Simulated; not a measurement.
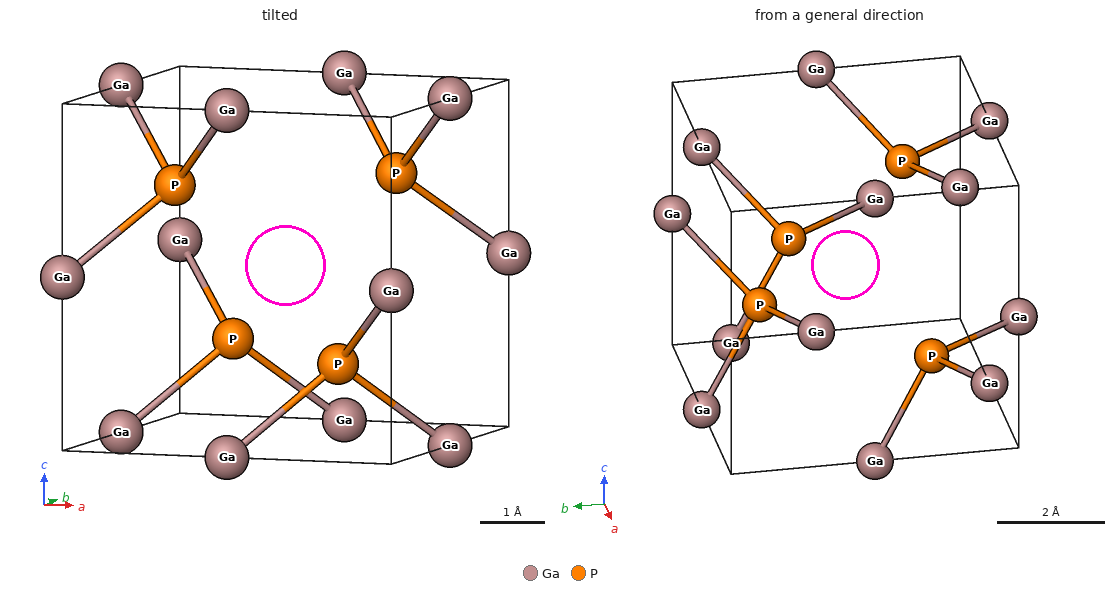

This ball-and-stick model is shown slightly off an axis and from a general direction. One supercell is framed, with atoms on its boundary repeated. The host is GaP, in a cell of 8 sites, and the cell is neutral. A ring marks the defect's site.

Name the defect and give its surroundings.

A gallium vacancy. Around the empty site lie four P at about 2.4 Å.

Results below were computed with DFT PBE, scalar-relativistic, plane waves, PAW; the settings were a kinetic-energy cutoff of 420 eV, k-grid 3×3×3, Gaussian smearing of 0.01 eV, collinear spins.

Is there a net moment in the defective cell?

Yes, a net moment of 0.2 μB per cell in this solution, though bands are partly filled on the k-mesh, so it needn't be a moment of the defect.

The atoms were relaxed in the host's cell with the program, DFT PBE, scalar-relativistic, plane waves, PAW.

The PBE relaxation behind this (7 atoms in its input) took 6.3 s (wall time) on 4 threads of Arm Neoverse V1, with a peak memory of 0.45 GiB. The machine was shared with other jobs. The program was a development build.
